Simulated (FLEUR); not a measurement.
# TaW: 7 runs along one coordinate

System: TaW (Cmmm, 2 atoms in the cell).
Method: Kohn-Sham DFT of a periodic cell, PBEsol, all-electron, no spin polarisation (FLEUR MaX-R8.1 (later development tree)).

The 7 runs differ only in the geometry, by an even scaling of the cell at fixed fractional positions. The structure derives from a Materials Project entry.

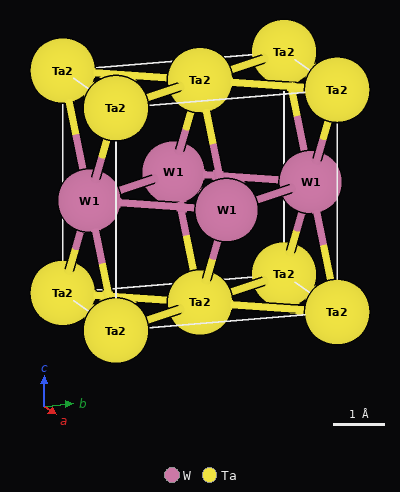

Figure 1. The structure of run 4 (ball-and-stick view of the cell 2 times as large as that of the calculation, set on its symmetry axes, seen slightly off an axis; atoms are numbered from 1 in the order of the input). An atom can appear more than once, as a periodic image.

### Input of run 4
```
<?xml version="1.0" encoding="UTF-8" standalone="no"?>
<fleurInput fleurInputVersion="0.39">
   <comment>
      TaW                                                                                                 
   </comment>
   <calculationSetup>
      <cutoffs Kmax="4.15" Gmax="12.9" GmaxXC="12.9" numbands="0"/>
      <scfLoop itmax="60" minDistance="0.00001" maxIterBroyd="15" imix="Anderson" alpha="0.05" precondParam="0.0" spinf="2.0" sdNocoIR="T"/>
      <coreElectrons ctail="T" frcor="F" kcrel="0" coretail_lmax="0"/>
      <xcFunctional name="PBEs" relativisticCorrections="F"/>
      <magnetism jspins="1"/>
      <soc l_soc="F" theta="0.0" phi="0.0" spav="F"/>
      <expertModes spex="0" secvar="F"/>
      <geometryOptimization l_f="T" forcealpha="1.0" forcemix="BFGS" epsdisp="0.0005" epsforce="0.0002"/>
      <ldaU l_linMix="F" mixParam="0.05" spinf="1.0"/>
   </calculationSetup>
   <cell>
      <bzIntegration valenceElectrons="55.0" mode="hist" fermiSmearingEnergy="0.00183747">
         <kPointListSelection listName="default-1"/>
         <!-- k-points included here -->
         <xi:include xmlns:xi="http://www.w3.org/2001/XInclude" href="kpts.xml"> </xi:include>
      </bzIntegration>
      <!-- symmetry operations included here -->
      <xi:include xmlns:xi="http://www.w3.org/2001/XInclude" href="sym.xml"> </xi:include>
      <bulkLattice scale="1.0">
         <bravaisMatrix>
            <row-1>    3.0502613429319871    -4.3596463574683773     0.0000000000000000</row-1>
            <row-2>    3.0502613429319871     4.3596463574683773     0.0000000000000000</row-2>
            <row-3>    0.0000000000000000     0.0000000000000000     8.5442046951019002</row-3>
         </bravaisMatrix>
      </bulkLattice>
   </cell>
   <atomSpecies>
      <species name="Tungsten (W)" element="W" atomicNumber="74">
         <mtSphere radius="2.36" gridPoints="803" logIncrement="0.017"/>
         <atomicCutoffs lmax="10" lnonsphr="10"/>
         <electronConfig flipSpins="F">
            <coreConfig>(1s1/2) (2s1/2) (2p1/2) (2p3/2) (3s1/2) (3p1/2) (3p3/2) (4s1/2) (3d3/2) (3d5/2) (4p1/2) (4p3/2) (4d3/2) (4d5/2)</coreConfig>
            <valenceConfig>(5s1/2) (5p1/2) (5p3/2) (6s1/2) (4f5/2) (4f7/2) (5d3/2) (5d5/2)</valenceConfig>
            <stateOccupation state="(5d3/2)" spinUp="0.800000" spinDown="0.800000"/>
            <stateOccupation state="(5d5/2)" spinUp="1.200000" spinDown="1.200000"/>
         </electronConfig>
         <energyParameters s="6" p="6" d="5" f="4"/>
         <lo type="SCLO" l="0" n="5" eDeriv="0"/>
         <lo type="SCLO" l="1" n="5" eDeriv="0"/>
         <lo type="SCLO" l="2" n="5" eDeriv="2"/>
         <lo type="SCLO" l="3" n="4" eDeriv="2"/>
      </species>
      <species name="Tantalum (Ta)" element="Ta" atomicNumber="73">
         <mtSphere radius="2.36" gridPoints="803" logIncrement="0.017"/>
         <atomicCutoffs lmax="10" lnonsphr="10"/>
         <electronConfig flipSpins="F">
            <coreConfig>(1s1/2) (2s1/2) (2p1/2) (2p3/2) (3s1/2) (3p1/2) (3p3/2) (4s1/2) (3d3/2) (3d5/2) (4p1/2) (4p3/2) (4d3/2) (4d5/2)</coreConfig>
            <valenceConfig>(5s1/2) (5p1/2) (5p3/2) (6s1/2) (4f5/2) (4f7/2) (5d3/2) (5d5/2)</valenceConfig>
            <stateOccupation state="(5d3/2)" spinUp="0.600000" spinDown="0.600000"/>
            <stateOccupation state="(5d5/2)" spinUp="0.900000" spinDown="0.900000"/>
         </electronConfig>
         <energyParameters s="6" p="6" d="5" f="4"/>
         <lo type="SCLO" l="0" n="5" eDeriv="0"/>
         <lo type="SCLO" l="1" n="5" eDeriv="0"/>
         <lo type="SCLO" l="2" n="5" eDeriv="2"/>
         <lo type="SCLO" l="3" n="4" eDeriv="2"/>
      </species>
   </atomSpecies>
   <atomGroups>
      <atomGroup species="Tungsten (W)">
         <relPos label="                   1">1.000/2.000 1.000/2.000 1.000/2.000</relPos>
         <force calculate="T" relaxXYZ="TTT"/>
      </atomGroup>
      <atomGroup species="Tantalum (Ta)">
         <relPos label="                   2">.0000000000 .0000000000 .0000000000</relPos>
         <force calculate="T" relaxXYZ="TTT"/>
      </atomGroup>
   </atomGroups>
   <output dos="F" band="F" slice="F">
      <checks vchk="F" cdinf="F"/>
      <bandDOS minEnergy="-.5*Htr" maxEnergy="0.5*Htr" sigma="0.015" storeEVData="T"/>
      <vacuumDOS vacdos="F" integ="F" star="F" nstars="0" locx1="0.0" locy1="0.0" locx2="0.0" locy2="0.0" nstm="0" tworkf="0.0"/>
      <unfoldingBand unfoldBand="F" supercellX="1" supercellY="1" supercellZ="1"/>
      <plotting iplot="0" polar="F">
         <plot TwoD="T" vec1="  1.0  0.0  0.0" vec2="  0.0  1.0  0.0" vec3="  0.0  0.0  1.0" zero="  0.0  0.0  0.0" file="plot"/>
      </plotting>
      <chargeDensitySlicing numkpt="0" minEigenval="0.0" maxEigenval="0.0" nnne="0" pallst="F"/>
      <specialOutput eonly="F"/>
      <moessbauerParams electricFieldGradient="T" isomerShift="T" coreHyperfine="T" valenceHyperfine="T"/>
      <magneticCircularDichroism mcd="F" energyLo="-10.0" energyUp="0.0"/>
   </output>
  <!-- We include the file relax.xml here to enable relaxations (see documentation) -->
  <xi:include xmlns:xi="http://www.w3.org/2001/XInclude" href="relax.xml"> <xi:fallback/> </xi:include>
</fleurInput>
```

Command:
```bash
inpgen -f crystal.txt -profile fastHighL; fleur_MPI
```

Run 6 has the same physical settings and fractional positions; its lattice vectors (Å) are:
```
   1.635370   -2.337385    0.000000
   1.635370    2.337385    0.000000
   0.000000    0.000000    4.580897
```

### Results, with one run withheld

```csv
run,volume per atom (Å³),"free energy per atom, from the lowest run given (meV)"
1,15.827,24.44
2,16.163,6.09
3,16.500,0.00
4,16.837,5.34
5,17.174,20.77
6,17.510,?
7,17.847,78.31
```

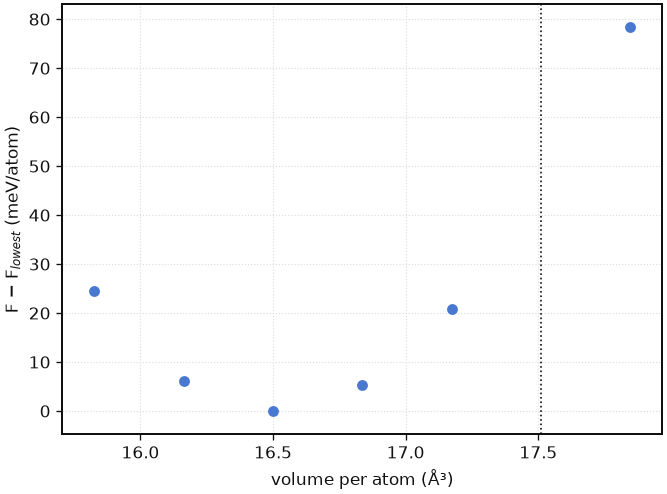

Figure 2. Free energy per atom of the runs given; the dotted line marks run 6.

Fit the runs given and predict run 6.

A cubic polynomial in V^(−2/3) (the Birch–Murnaghan form), fitted to the 6 runs given, misses them by at most 0.05 meV per atom. With x = V^(−2/3) − 0.15304 Å⁻², it reads F = 1.9439 − 3109 x + 1.2753e+06 x² − 1.6919e+05 x³ (meV per atom). At run 6 it gives 45.34 meV per atom, and the run itself gives 45.42. The fit has its minimum at 16.505 Å³ per atom, where V d²F/dV² gives 262 GPa. Cell shape and fractional positions are held, so this is the stiffness under even scaling; the relaxed bulk modulus wasn't computed.

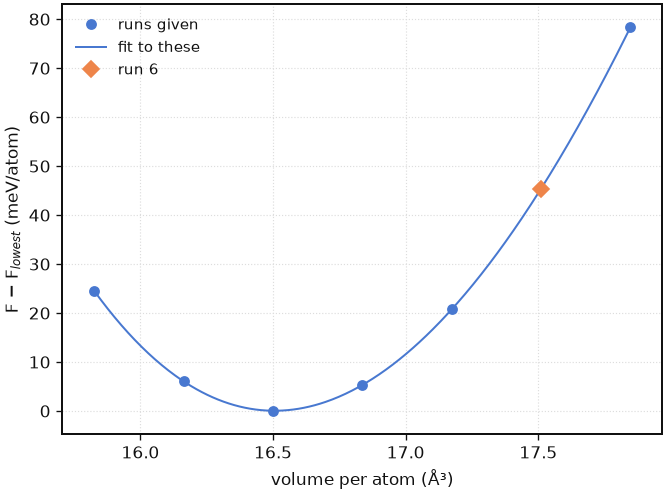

Figure 3. The fit and the withheld run.

### Output (run 6)
```
Welcome to FLEUR        (www.flapw.de)
      MaX-Release 8.1          (www.max-centre.eu)

 ========== k-point set info ==========
 Selected k-point list: default-1
 k-point list type: mesh
 10 x 10 x 6
 Number of k points: 124

 ------------Calculation Setup---------------------------
 Number of MPI-tasks      :            1
 Number of PE/node        :            1
 Number of OMP-threads    :            1
 Most efficient MPI parallelization for:
           1           2           4          31          62         124
 Additional eigenvalue parallelization possible
 Number of basis functions:          352
 Approximate size of matrices (H+S) per k-point:         0.002 GB
 --------------------------------------------------------

 Iteration:     1   Distance:      12.93599288 me/bohr^3

 Iteration:     2   Distance:      11.78641057 me/bohr^3

 Iteration:     3   Distance:       6.35325098 me/bohr^3

 Iteration:     4   Distance:       3.70826182 me/bohr^3

 Iteration:     5   Distance:       2.61039304 me/bohr^3

 Iteration:     6   Distance:       1.31119594 me/bohr^3

 Iteration:     7   Distance:       0.56846480 me/bohr^3

 Iteration:     8   Distance:       0.20925787 me/bohr^3

 Iteration:     9   Distance:       0.07476029 me/bohr^3

 Iteration:    10   Distance:       0.06419657 me/bohr^3

 Iteration:    11   Distance:       0.01026443 me/bohr^3

 Iteration:    12   Distance:       0.00680543 me/bohr^3

 Iteration:    13   Distance:       0.00216212 me/bohr^3

 Iteration:    14   Distance:       0.00055663 me/bohr^3

 Iteration:    15   Distance:       0.00020304 me/bohr^3

 Iteration:    16   Distance:       0.00018417 me/bohr^3

 Iteration:    17   Distance:       0.00012214 me/bohr^3

 Iteration:    18   Distance:       0.00006759 me/bohr^3

 Iteration:    19   Distance:       0.00001907 me/bohr^3

 Iteration:    20   Distance:       0.00000291 me/bohr^3

 ********************************************************************
 Run finished successfully
 Stop message:
   all done
 ********************************************************************
```

Notes: Spin–orbit coupling is left out, which matters for Ta and W.

Wall-clock times with 2 atoms in the input: PBEsol equation of state (6 runs), 2.2 to 2.7 min each; PBEsol single point, 5.7 min. They ran on one thread of Arm Neoverse V1. This isn't a like-for-like benchmark. The hosts were shared with other jobs.
